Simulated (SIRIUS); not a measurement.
# Ni: what the fields show

Input

```
{
  "control": {
    "processing_unit": "cpu",
    "std_evp_solver_name": "lapack",
    "gen_evp_solver_name": "lapack",
    "verbosity": 2,
    "print_forces": true,
    "ortho_rf": true,
    "use_second_variation": true,
    "rmt_max": 3.0,
    "num_bands_to_print": 24,
    "save_wf": true
  },
  "parameters": {
    "electronic_structure_method": "full_potential_lapwlo",
    "xc_functionals": ["XC_GGA_X_PBE", "XC_GGA_C_PBE"],
    "core_relativity": "dirac",
    "valence_relativity": "iora",
    "num_fv_states": 33,
    "smearing": "fermi_dirac",
    "smearing_width": 0.0018374661,
    "pw_cutoff": 21,
    "gk_cutoff": 3.98,
    "lmax_apw": 10,
    "lmax_rho": 8,
    "lmax_pot": 8,
    "num_mag_dims": 1,
    "auto_rmt": 0,
    "ngridk": [12, 12, 7],
    "shiftk": [0, 0, 0],
    "num_dft_iter": 80,
    "energy_tol": 1e-07,
    "density_tol": 1e-05,
    "use_symmetry": true
  },
  "settings": {"tol_ne": 1e-10},
  "iterative_solver": {"type": "exact"},
  "mixer": {"type": "anderson", "beta": 0.4, "max_history": 8},
  "unit_cell": {
    "lattice_vectors": [[4.6260928237, 0.0, 0.0], [-2.3130464118, 4.0063139057, 0.0], [0.0, 0.0, 7.6964908656]],
    "atom_types": ["Ni"],
    "atom_files": {"Ni": "Ni.json"},
    "atoms": {"Ni": [[0.67277, 0.335479, 0.755409, 0.0, 0.0, 1.0], [0.342177, 0.658358, 0.244472, 0.0, 0.0, 1.0]]}
  }
}
```

Launched as:

```sh
OMP_NUM_THREADS=1 sirius.scf --input=sirius_start.json --output=start.json
OMP_NUM_THREADS=1 sirius.scf --input=sirius.json --output=output.json --task=1
```

Below, planes, directions and counts refer to the cell of the magnetic structure (a = 4.24 Å, b = 2.45 Å, c = 4.07 Å, α = 90.00°, β = 90.00°, γ = 90.00°).

Space group P-1; a cell that goes back to a database of computed crystals (as listed there, or changed since), not necessarily the ambient phase; not relaxed (largest force 0.4 eV/Å); spin-polarised.

Method: SIRIUS 7.12.0, Kohn-Sham DFT of a periodic cell, PBE, all-electron FP-LAPW.

The calculation treats all electrons.

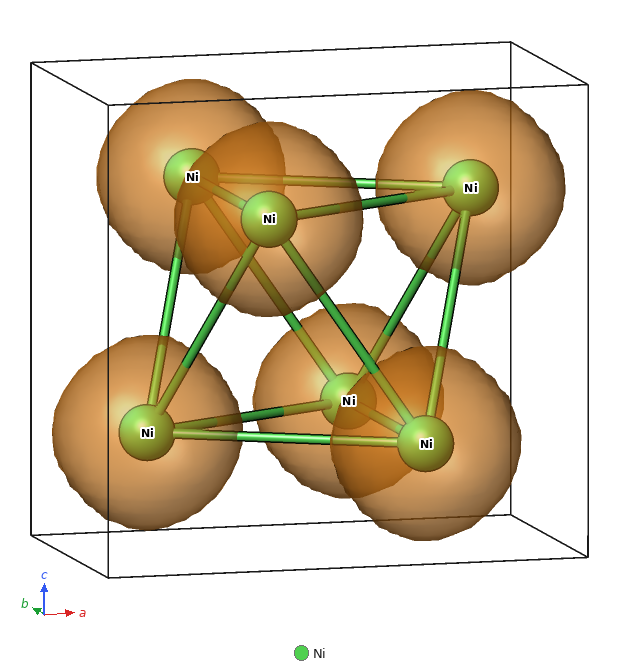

Figure 1. Isosurface of the magnetisation density (up minus down) at +0.04 e/Å³ (orange), seen slightly off an axis. Sticks mark near contacts.

### Which atoms carry the moments, and with what signs?

The largest spin moments sit on Ni: +0.7 μB (×4) in one cell of 4 atoms: parallel moments (a ferromagnetic arrangement) in this solution. The cell of the calculation (2 atoms) carries 1.3 μB of net spin moment.

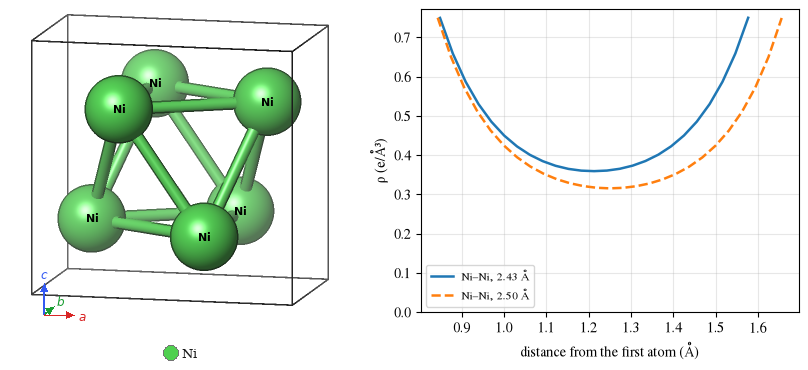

Figure 2. Total electron density along straight lines between neighbouring atoms. The curves leave out the atomic cores. The structure is drawn too.

### Compare the contacts.

Ni–Ni (2.43 Å): ρ at the midpoint is about 0.36 e/Å³.
Ni–Ni (2.50 Å): ρ at the midpoint is about 0.32 e/Å³.

Time and hardware: the PBE single point behind this (2 atoms in its input) took 6.7 min of wall time on one thread of Arm Neoverse V1. The host was shared, so the time is rough.
